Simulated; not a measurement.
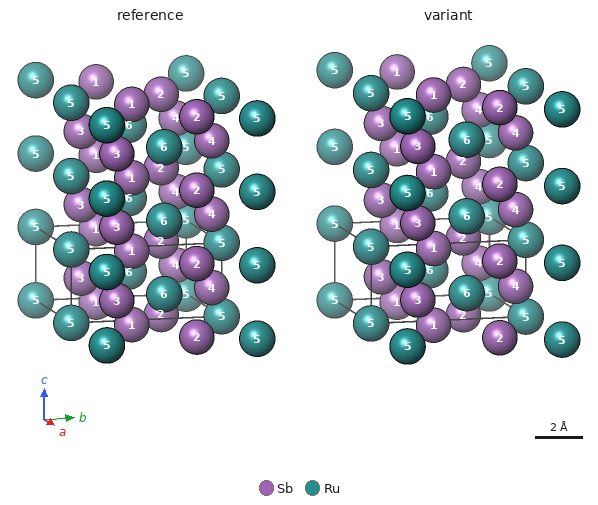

Left: a crystal of Sb$_{2}$Ru (set up in Pnnm). Right: the same structure after one change, at the same scale. Style: spheres-only. Shown: the cell of the calculation, repeated 2 × 1 × 3 with one cell outlined, slightly off an axis.

These are results of an electronic-structure code, DFT r2SCAN, scalar-relativistic, plane waves, PAW, not measurements. (plane-wave cutoff 500 eV; k-point mesh 6 × 6 × 12; occupations gaussian; smearing width 0.01 eV; no spin polarisation)

### What distinguishes the right structure from the left one?

The volume is changed by +10.0 %. The cell's shape and the atoms are relaxed at that volume.

### How do the computed properties respond?

It costs 68.6 meV per atom. The pressure goes from 0.0 to −9.3 GPa. The gap on the k-mesh goes from 0.17 to 0.16 eV. The volume changes by +10.0 %, with a 5.978 → 6.116 Å (+2.3 %), b 6.714 → 6.907 Å (+2.9 %), c 3.214 → 3.359 Å (+4.5 %). The largest moves relative to the cell, 0.022 Å, are those of Sb1, Sb2, Sb3 and Sb4. Sb4 goes roughly along [−3 1 0]. Ru stays in place. Near-neighbour distances before and after: Sb–Sb 3.214 → 3.359 Å, Sb–Sb 2.891 → 2.990 Å, Ru–Sb 2.644 → 2.732 Å, Ru–Sb 2.661 → 2.729 Å. The space group stays Pnnm (No. 58).

Wall-clock times with 6 atoms in the input: r2SCAN fixed-volume relaxation, 2.6 min on 2 threads of virtual AMD Turin (Zen 5); r2SCAN cell relaxation, 5.7 min on 2 threads of Arm Neoverse V2. The times give a sense of scale, and aren't a controlled comparison. The hosts were shared with other jobs. The program was a development build.
